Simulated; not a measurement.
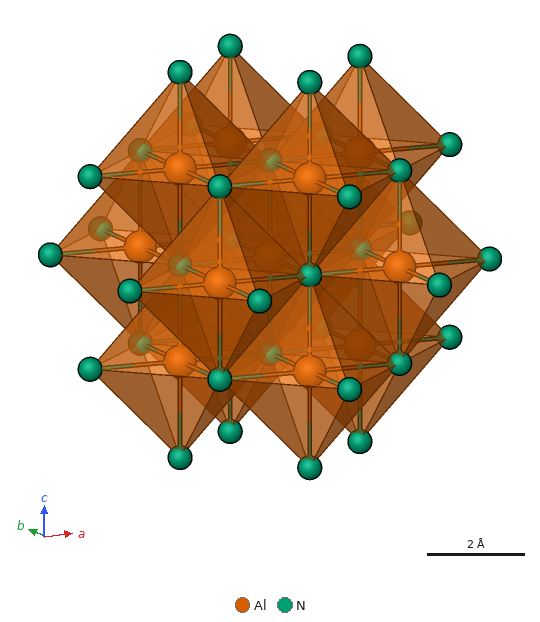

Figure 1. The input geometry (polyhedral view of the cell 4 times as large as that of the calculation, set on its symmetry axes, seen slightly off an axis; polyhedra are completed across the faces of the cell).

Geometry relaxation of AlN

AlN (2 atoms in the cell), computed with DFT PBE, scalar-relativistic, plane waves, PAW, no spin polarisation.

The structure derives from a Materials Project entry.

## Log
```
Engine: dft, x86_64-unknown-linux-gnu
Pseudopotentials: kind: paw
Pseudopotential: Al, paw, valence charge 3, recommended cutoff 420 eV (normal), Al.paw
Pseudopotential: N, paw, valence charge 5, recommended cutoff 420 eV (normal), N.paw
Functional definition: PBE
  parameter kappa = 0.804
  parameter beta = 0.06672455060314922
  exchange = pbe_x(kappa = kappa, mu = beta*pi^2/3)
  correlation = pbe_c(beta = beta)
Crystal: 2 atoms, lattice volume = 16.843 Å³
Basis set: ecut = 420 eV, 331 PW (Γ), exchange–correlation on 40×40×40 points (8 copies of the dense FFT grid, shifted against one another)
Bands: 8, of which v1, the nominal top of the filled ones, is band 4 counted from 1 (3 counted from 0)
Symmetry: 48 space group operations
Space group: Fm-3m (ITA 225), of the structure as read, at distance tolerance 2.6e-5 Å
k-points: 47 of 1000
Non-local potential: Al, projectors of the file, l = 0: 2, l = 1: 2, l = 2: 1
Non-local potential: N, projectors of the file, l = 0: 2, l = 1: 2, l = 2: 1
PAW form: soft (Blöchl's): semilocal exchange-correlation on the pseudo side does not see the compensation charge
PAW one-centre angular grid: Al, 110 points (default); XC on 64 Gauss nodes
PAW one-centre angular grid: N, 110 points (default); XC on 64 Gauss nodes
Initial density: superposition of atomic densities (neutral atoms: chi_scale 0, normalization atom), corrected by the library's trained network
Initial wavefunctions: pseudopotential atomic-orbital guess
Functional: x = pbe(κ = 0.804, μ = 0.2195149727645171), c = pbe(β = 0.06672455060314922)
SCF iter   1: F=—  HF=-923.916598 eV  |F-HF|=—  |Δ(HF+E_count)|=         —  Δρ=1.24e-3  dr2=6.26e-5  ethr=1.77e-3  ⟨swp⟩=4.7  Hψ=2602  notcnv=0
preconditioner: auto → none  [insulator: Δε(μ)=4.445 eV  Ē_g=16.588 eV  σ=0.020 eV  W_gap=1.00  n_scr=0 (ndim 8)  ℏωp=25.6 eV  f_vac=0.000  D(μ)=0.00/eV (n_scr^D=0)  ε∞_Penn≈3.4]
SCF iter   2: F=—  HF=-923.916684 eV  |F-HF|=—  |Δ(HF+E_count)|=   8.66e-5  Δρ=6.33e-4  dr2=1.62e-5  ethr=7.83e-7  ⟨swp⟩=2.0  Hψ=1013  notcnv=0
SCF iter   3: F=—  HF=-923.916739 eV  |F-HF|=—  |Δ(HF+E_count)|=   5.45e-5  Δρ=1.01e-4  dr2=1.47e-6  ethr=2.02e-7  ⟨swp⟩=2.6  Hψ=591  notcnv=0
SCF iter   4: F=—  HF=-923.916738 eV  |F-HF|=—  |Δ(HF+E_count)|=   2.81e-7  Δρ=3.31e-5  dr2=1.25e-7  ethr=1.84e-8  ⟨swp⟩=2.1  Hψ=534  notcnv=0
iter 5 did not close the SCF: its close was put off for the readings that it lacked (scf_convergence_deferred on its scf_iter line)
SCF iter   5: F=-923.916738 eV  HF=-923.916738 eV  |F-HF|=4.99e-9  |Δ(HF+E_count)|=   3.14e-8  Δρ=1.31e-5  dr2=1.37e-8  ethr=1.56e-9  ⟨swp⟩=2.0  Hψ=514  notcnv=0
SCF iter   6: F=-923.916738 eV  HF=-923.916738 eV  |F-HF|=1.16e-11  |Δ(HF+E_count)|=  3.13e-10  Δρ=5.89e-7  dr2=2.99e-11  ethr=1.71e-10  ⟨swp⟩=4.3  Hψ=1690  notcnv=0
SCF 1 converged in 6 iterations: F = -923.916738 eV  dr2 = 2.99e-11
  greatest PAW one-centre occupation: 0.784 electrons in one spin orbital (limit 2), on the N atom at site 1 (counted from 0), in its partial waves of l = 0
relax step   1: F+E_penalty+E_count = -923.91673834 eV  Δ(F+E_penalty+E_count) = +0.000e0 eV  max|allowed force component| = 2.564e-30 eV/Å  Δτ_max = 0.0000 Å  P = +0.282 GPa  Ω = 16.843 Å³  (6 SCF iters, dr2 threshold 1.00e-7 eV, accepted)
Crystal: 2 atoms, lattice volume = 16.852 Å³
Initial density: handed on by an earlier stage of this run
Initial wavefunctions: those handed on with the density
iter 1 solved again at ethr=2.94e-8 eV; its pass at ethr=3.10e-3 eV (dr2=2.35e-6 eV) is discarded
SCF iter   1: F=—  HF=-923.916715 eV  |F-HF|=—  |Δ(HF+E_count)|=         —  Δρ=1.16e-4  dr2=2.37e-6  ethr=2.94e-8  ⟨swp⟩=1.0  Hψ=2861  notcnv=0
preconditioner: auto → none  [insulator: Δε(μ)=4.439 eV  Ē_g=16.582 eV  σ=0.020 eV  W_gap=1.00  n_scr=0 (ndim 8)  ℏωp=25.6 eV  f_vac=0.000  D(μ)=0.00/eV (n_scr^D=0)  ε∞_Penn≈3.4]
SCF iter   2: F=—  HF=-923.916720 eV  |F-HF|=—  |Δ(HF+E_count)|=   5.27e-6  Δρ=4.64e-5  dr2=2.25e-7  ethr=2.94e-8  ⟨swp⟩=2.1  Hψ=537  notcnv=0
SCF iter   3: F=-923.916720 eV  HF=-923.916720 eV  |F-HF|=6.96e-9  |Δ(HF+E_count)|=   7.91e-8  Δρ=1.11e-5  dr2=1.05e-8  ethr=2.49e-9  ⟨swp⟩=8.0  Hψ=2158  notcnv=0
SCF 2 converged in 3 iterations: F = -923.916720 eV  dr2 = 1.05e-8
relax step   2: F+E_penalty+E_count = -923.91672028 eV  Δ(F+E_penalty+E_count) = +1.806e-5 eV  max|allowed force component| = 3.698e-31 eV/Å  Δτ_max = 0.0000 Å  P = +0.147 GPa  Ω = 16.852 Å³  energy of the carried Pulay correction = -2.993e-5 eV  (3 SCF iters, dr2 threshold 1.99e-7 eV, accepted)
Crystal: 2 atoms, lattice volume = 16.861 Å³
iter 1 solved again at ethr=3.57e-8 eV; its pass at ethr=3.10e-3 eV (dr2=2.85e-6 eV) is discarded
SCF iter   1: F=—  HF=-923.916687 eV  |F-HF|=—  |Δ(HF+E_count)|=         —  Δρ=1.26e-4  dr2=2.87e-6  ethr=3.57e-8  ⟨swp⟩=1.0  Hψ=2864  notcnv=0
preconditioner: auto → none  [insulator: Δε(μ)=4.434 eV  Ē_g=16.575 eV  σ=0.020 eV  W_gap=1.00  n_scr=0 (ndim 8)  ℏωp=25.6 eV  f_vac=0.000  D(μ)=0.00/eV (n_scr^D=0)  ε∞_Penn≈3.4]
SCF iter   2: F=—  HF=-923.916692 eV  |F-HF|=—  |Δ(HF+E_count)|=   4.97e-6  Δρ=5.38e-5  dr2=2.77e-7  ethr=3.57e-8  ⟨swp⟩=2.2  Hψ=537  notcnv=0
SCF iter   3: F=-923.916692 eV  HF=-923.916692 eV  |F-HF|=1.20e-8  |Δ(HF+E_count)|=   9.93e-8  Δρ=1.50e-5  dr2=2.03e-8  ethr=6.71e-10  ⟨swp⟩=8.2  Hψ=2348  notcnv=0
SCF 3 converged in 3 iterations: F = -923.916692 eV  dr2 = 2.03e-8
relax step   3: F+E_penalty+E_count = -923.91669225 eV  Δ(F+E_penalty+E_count) = +2.803e-5 eV  max|allowed force component| = 5.588e-31 eV/Å  Δτ_max = 0.0000 Å  P = -0.000 GPa  Ω = 16.861 Å³  energy of the carried Pulay correction = -6.229e-5 eV  (3 SCF iters, dr2 threshold 5.37e-8 eV, accepted)
Initial wavefunctions: pseudopotential atomic-orbital guess (no wavefunctions were taken with the density)
iter 1 solved again at ethr=1.57e-8 eV; its pass at ethr=3.10e-3 eV (dr2=1.25e-6 eV) is discarded
SCF iter   1: F=—  HF=-923.916701 eV  |F-HF|=—  |Δ(HF+E_count)|=         —  Δρ=1.44e-5  dr2=2.15e-8  ethr=1.57e-8  ⟨swp⟩=3.4  Hψ=3800  notcnv=0
preconditioner: auto → none  [insulator: Δε(μ)=4.435 eV  Ē_g=16.576 eV  σ=0.020 eV  W_gap=1.00  n_scr=0 (ndim 8)  ℏωp=25.6 eV  f_vac=0.000  D(μ)=0.00/eV (n_scr^D=0)  ε∞_Penn≈3.4]
SCF iter   2: F=—  HF=-923.916706 eV  |F-HF|=—  |Δ(HF+E_count)|=   5.83e-6  Δρ=9.98e-6  dr2=6.83e-9  ethr=2.69e-10  ⟨swp⟩=2.0  Hψ=564  notcnv=0
SCF iter   3: F=—  HF=-923.916706 eV  |F-HF|=—  |Δ(HF+E_count)|=  9.77e-10  Δρ=7.65e-6  dr2=9.32e-9  ethr=8.53e-11  ⟨swp⟩=2.0  Hψ=542  notcnv=0
SCF iter   4: F=—  HF=-923.916706 eV  |F-HF|=—  |Δ(HF+E_count)|=   2.90e-9  Δρ=9.48e-7  dr2=1.22e-10  ethr=8.53e-11  ⟨swp⟩=2.5  Hψ=534  notcnv=0
SCF iter   5: F=-923.916706 eV  HF=-923.916706 eV  |F-HF|=1.14e-12  |Δ(HF+E_count)|=  3.74e-11  Δρ=1.15e-7  dr2=6.27e-13  ethr=1.00e-12  ⟨swp⟩=3.4  Hψ=1539  notcnv=0
SCF 4 converged in 5 iterations: F = -923.916706 eV  dr2 = 6.27e-13
relax step   4: F+E_penalty+E_count = -923.91670646 eV  Δ(F+E_penalty+E_count) = -1.421e-5 eV  max|allowed force component| = 4.930e-31 eV/Å  Δτ_max = 0.0000 Å  P = +0.004 GPa  Ω = 16.861 Å³  stress off target by 4.05e-3 GPa  SCF on the basis re-selected at this cell (its energy is not comparable with the rows above)  (5 SCF iters)
```

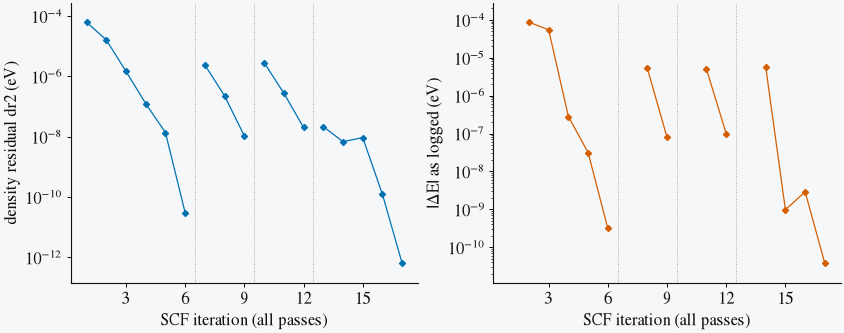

Figure 2. Convergence of the self-consistent field: density residual dr2 and size of the energy change against the SCF iteration. The dotted lines part the SCF passes of the relaxation: geometry steps, rejected trials and re-solves on a re-selected basis. The passes take 6, 3, 3 and 5 iterations.

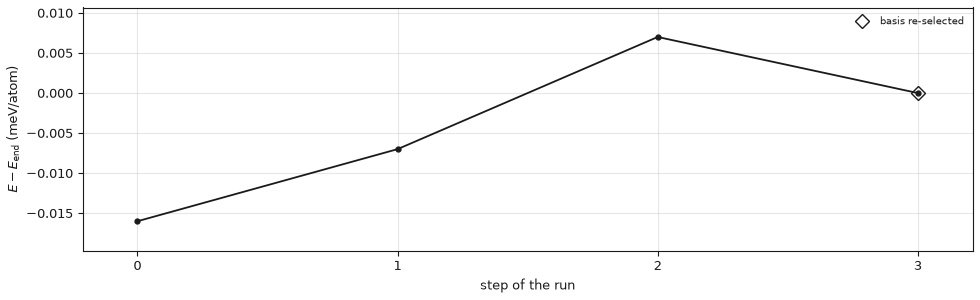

Figure 3. Progress of the relaxation, step by step (the first geometry is step 0 here and step 1 in the log). No atom moves by more than 0.005 Å relative to the cell. After 2 geometry steps the energy has risen by next to nothing (0.0 meV per atom). All forces vanish by symmetry, so only the cell relaxes. Pressure: 0.28 GPa at the start and 0.00 GPa at the end. A last SCF at the same geometry on a re-selected plane-wave basis shifts the energy by next to nothing (0.0 meV per atom).

```
basis re-selected at this cell: Δ(F+E_penalty+E_count) = -1.421e-5 eV, ΔP = +0.004 GPa vs the last step (what re-selecting the basis moved, of the pressure what is left beyond the Pulay correction that the steps carried, after the strain that the cell walked since its last selection, with what the two solves' SCF thresholds leave and, on support functions, any second-order correction that the steps lacked; it is no measure of the basis error at this ecutwfc). This SCF's stress stands 4.05e-3 GPa from its target on what of the cell is left free (relax.cell.stress_tol is 5.00e-2 GPa) and its largest allowed force component is 4.93e-31 eV/Å (relax.f_tol is 5.00e-3 eV/Å): within both
SCF converged after 5 iterations
Free energy (F): -923.916706 eV
Harris-Foulkes:  -923.916706 eV  (|F-HF|=1.14e-12)
Internal energy: -923.916706 eV  (E = F + TS)
E sigma→0 (E₀):  -923.916706 eV
Fermi energy:    13.161683 eV
--- Per-component energies (eV) ---
  E_band       = 37.190634
  E_kinetic    = 162.008886
  E_local      = -171.176690  (includes V_loc(G=0)·N_el)
  E_nonlocal   = 54.097249
  E_hartree    = 62.331806
  E_xc         = -102.919739
  E_vxc        = -109.561235  (∫ρ·V_xc dr)
  E_paw        = -594.708530  (= ΣΔE_a)
  E_vpaw       = -22.841290  (= ΣTr[D̂ρ^β])
  E_aug_tail   = 0.000098  (compensation charges beyond the density's cutoff)
  E_ewald      = -333.549785
  E_smearing   = -0.000000  (= −TS)
  E_closure    = 0.000000  (closes the sum)
  Σ components = -923.916706   (vs F -923.916706, Δ=0.00e0)
--- Forces (eV/Å), atoms counted from 1 ---
  atom   1  Al     0.00000000    -0.00000000    -0.00000000
  atom   2  N     -0.00000000    -0.00000000     0.00000000
  max |Σ_I F_I| component: 3.94e-31 eV/Å
--- Stress (GPa, compression-positive) ---
        0.004052      -0.000000       0.000000
        0.000000       0.004052       0.000000
       -0.000000      -0.000000       0.004052
  P = ⅓ Tr σ = 0.0041 GPa (0.041 kbar)
--- Band table (eV; the first three rows and the last of 47) ---
  k-point 0: bands = ["-6.4126", "10.9439", "10.9439", "10.9439", "16.3243", "22.9877", "22.9877", "22.9877"]
  k-point 1: bands = ["-6.2117", "9.9259", "10.8254", "10.8254", "16.9665", "22.1057", "23.2783", "23.2783"]
  k-point 2: bands = ["-5.6277", "7.8086", "10.5380", "10.5380", "17.6634", "21.5756", "23.4382", "23.4382"]
  k-point 46: bands = ["-2.1547", "4.7822", "6.0285", "7.1819", "18.3498", "20.1483", "22.7500", "23.5556"]
--- Relaxed structure (3 steps of the walk, 3 accepted, 1 SCFs on fresh bases) ---
  F+E_penalty+E_count = -923.91670646 eV   max|allowed force component| = 4.930e-31 eV/Å   (the final SCF, on the basis selected at the relaxed cell)
  cell:  # Å, volume = 16.8613 Å³
    - [3.0253771445317564e-34, 2.0352630580650435, 2.0352630580650435]
    - [2.0352630580650435, 2.2292252643918218e-35, 2.0352630580650435]
    - [2.0352630580650435, 2.0352630580650435, -6.369215041119487e-35]
  atoms:
    - { symbol: Al, position: [0.5, 0.5, 0.5] }
    - { symbol: N, position: [-8.87462938574814e-36, 3.697762244062655e-36, 5.6699021075618086e-36] }
```

## Trajectory as extended XYZ (Å, eV, eV/Å), 4 frames, from step=1 to step=4
```
2
Lattice="0.0000 2.0345 2.0345 2.0345 0.0000 2.0345 2.0345 2.0345 0.0000" Properties=species:S:1:pos:R:3:forces:R:3 step=1 energy=-923.91674 pressure_GPa=0.28
Al    2.0345    2.0345    2.0345    0.0000   0.0000   0.0000
N     0.0000    0.0000    0.0000    0.0000   0.0000   0.0000
2
Lattice="0.0000 2.0349 2.0349 2.0349 0.0000 2.0349 2.0349 2.0349 0.0000" Properties=species:S:1:pos:R:3:forces:R:3 step=2 energy=-923.91672 pressure_GPa=0.15
Al    2.0349    2.0349    2.0349    0.0000   0.0000   0.0000
N     0.0000    0.0000    0.0000    0.0000   0.0000   0.0000
2
Lattice="0.0000 2.0353 2.0353 2.0353 0.0000 2.0353 2.0353 2.0353 0.0000" Properties=species:S:1:pos:R:3:forces:R:3 step=3 energy=-923.91669 pressure_GPa=-0.00
Al    2.0353    2.0353    2.0353    0.0000   0.0000   0.0000
N     0.0000    0.0000    0.0000    0.0000   0.0000   0.0000
2
Lattice="0.0000 2.0353 2.0353 2.0353 0.0000 2.0353 2.0353 2.0353 0.0000" Properties=species:S:1:pos:R:3:forces:R:3 step=4 energy=-923.91671 pressure_GPa=0.00
Al    2.0353    2.0353    2.0353    0.0000   0.0000   0.0000
N     0.0000    0.0000    0.0000    0.0000   0.0000   0.0000
```

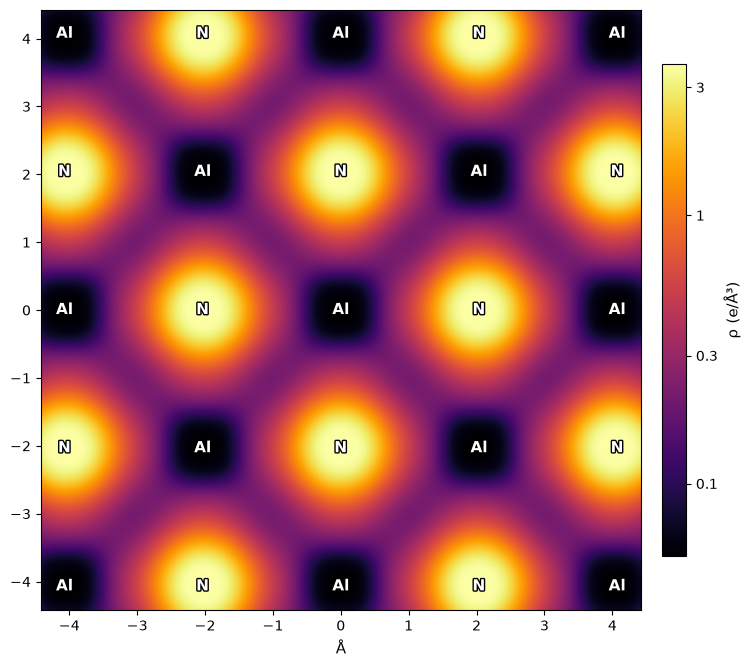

Figure 4. Valence pseudo-density on the (001) plane of the conventional cell. Al–N (2.04 Å): the density is about 0.51 e/Å³ at the midpoint. Away from the nuclei the density in this plane falls to 0.2 e/Å³ at its lowest. The fields are those of the smooth PAW valence density.

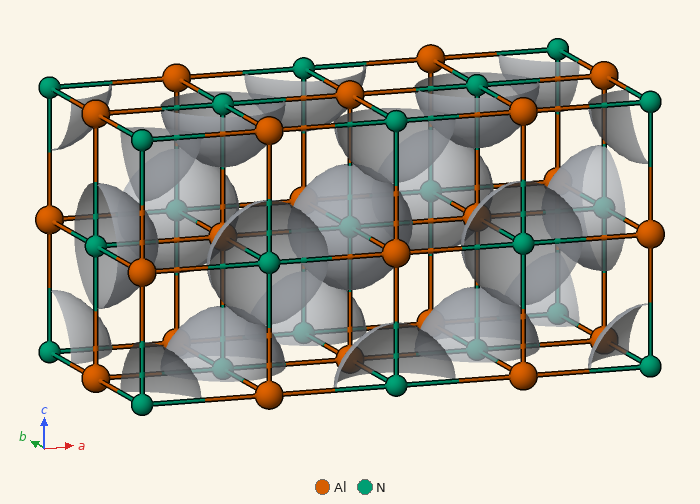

Figure 5. Isosurface of the valence electron density at 0.6 e/Å³ (grey), seen slightly off an axis. Sticks mark near contacts. The outline is the cell set on symmetry axes. At this value the density breaks into separate islands; it holds about 55 % of the electrons treated as valence. It is pinched off along the Al–N (2.04 Å) contacts. On the grid the lowest density along these lines, outside the cores, is 0.43 e/Å³ (Al–N, 2.04 Å).

This output came from the following input.

## The input
```yaml
crystal:
  lattice:
    - [0.0, 2.034518, 2.034518]
    - [2.034518, 0.0, 2.034518]
    - [2.034518, 2.034518, 0.0]
  atoms:
    - { symbol: Al, position: [0.5, 0.5, 0.5] }
    - { symbol: "N", position: [0.0, 0.0, 0.0] }
basis:
  ecutwfc: 420
kpoints:
  mp_grid: { grid: [10, 10, 10] }
hamiltonian:
  xc: pbe
scf:
  occupations: { method: gaussian, width: 0.02 }
output:
  forces: true
  stress: true
  eigenvalues: true
  write_density: true
  write_potential: true
  elf: true
  volumetric_format: npy
relax:
  adjacent_minimum: "off"
  f_tol: 0.005
  max_steps: 80
  cell: { stress_tol: 0.05 }
```

Launch command:
```bash
dft run input.yaml --threads 1 --pin off --max-ram 2560MiB --backend cpu --events-out ev --progress --plain --runs-dir out
```

## Key numbers

| quantity | value |
| --- | --- |
| outcome | converged |
| space group (tolerance 0.01 Å) | Fm-3m (225) |
| electrons treated | 8 |
| free energy | −923.9167 eV |
| Fermi energy | 13.162 eV |
| gap on the k-point mesh | 4.44 eV |
| pressure | 0.00 GPa |
| final volume | 16.86 Å³ |
| largest force (length of the vector) at the end | under 0.001 eV/Å |
| final cell | a = 2.878 Å, b = 2.878 Å, c = 2.878 Å, α = 60.00°, β = 60.00°, γ = 60.00° |
| hardware | 1 thread of AMD EPYC (Zen 3), 189 GiB of memory available, shared host |
| wall time | 6.5 s |
| peak memory | 0.3 GiB |
